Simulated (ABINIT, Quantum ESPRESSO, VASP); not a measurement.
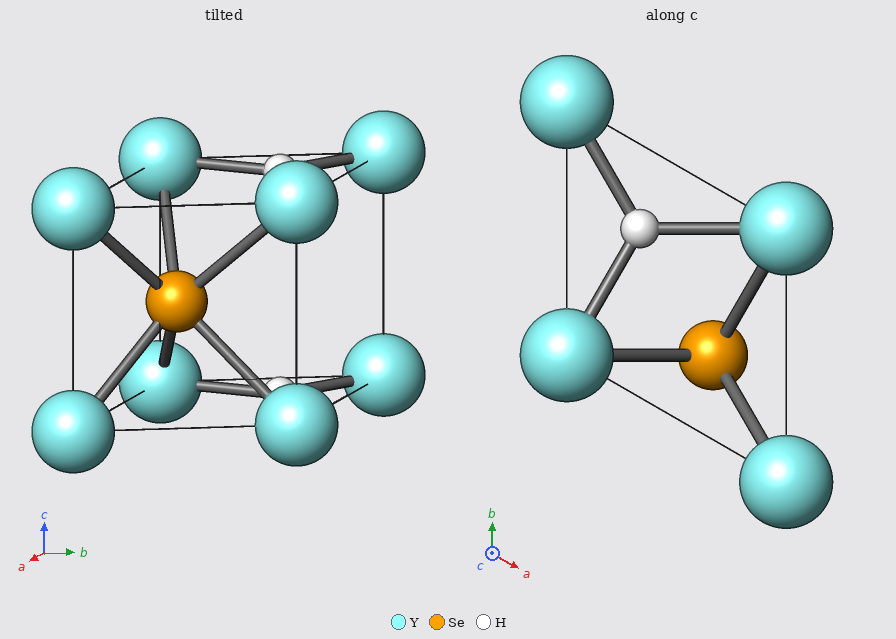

YHSe, space group P-6m2 (No. 187), a = 3.841 Å, b = 3.841 Å, c = 3.916 Å, α = 90.00°, β = 90.00°, γ = 120.00° (16.68 Å³/atom). An orthographic ball-and-stick view of the structure, slightly off an axis and along the c axis. The frame is the conventional unit cell; atoms at its boundary are shown with their periodic copies. The cell is a structure listed in the Materials Project. It needn't be the stable form of this composition.

The cell was scaled uniformly, at fixed shape and fractional positions, in three programs or potential sets. Alike in all runs: functional PBE; k mesh 8 × 8 × 7 on the run's cell of 3 atoms; occupations fermi-dirac, width 0.05 eV; no spin polarisation; no spin-orbit coupling.

Energies from ABINIT (JTH PAW PBE v2.0):

| volume (Å³/atom) | E − E(lowest point) (meV/atom) |
| --- | --- |
| 15.675 | 18.27 |
| 16.008 | 8.07 |
| 16.342 | 2.13 |
| 16.675 | 0.00 |
| 17.009 | 1.32 |
| 17.342 | 5.76 |
| 17.676 | 13.03 |

### What equilibrium volume and bulk modulus do these points give?

V0 = 16.71 Å³/atom, B0 = 82.2 GPa and B0′ = 4.1. V0 lies 0.2 % above the volume of the cell as given.

The same fit in all programs:

```tsv
program	V0 (Å³/atom)	B0 (GPa)	B0′
ABINIT (JTH PAW PBE v2.0)	16.71	82.2	4.1
Quantum ESPRESSO (SSSP 1.3 efficiency)	16.71	82.1	4.1
VASP (PBE potentials, release 64 Y_sv, Se, H)	?	?	?
```

### What does VASP (PBE potentials, release 64 Y_sv, Se, H) give?

V0 = 16.71 Å³/atom, B0 = 82.0 GPa and B0′ = 4.1. The other rows span 16.71 to 16.71 Å³/atom and 82.1 to 82.2 GPa.

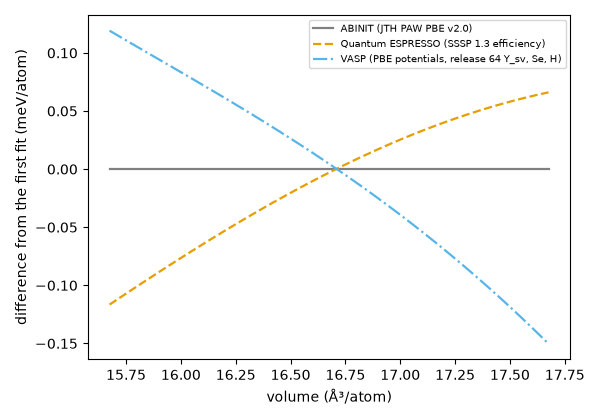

Each fitted curve, counted from its own minimum, less that of ABINIT (JTH PAW PBE v2.0). With one functional throughout, the spread comes from potentials, basis sets and numerical settings; B0′ is uncertain by a few tenths over so narrow a range.

Caveat: the cell was scaled at fixed shape and fractional positions, which overstates the stiffness of a crystal with free parameters, most of all of layers and chains.

Wall times with 3 atoms in the input: PBE equation of state in Quantum ESPRESSO, 3.6 min on one thread of Arm Neoverse V2. The times give a sense of scale. The hosts were shared with other jobs. Quantum ESPRESSO was version 7.5.
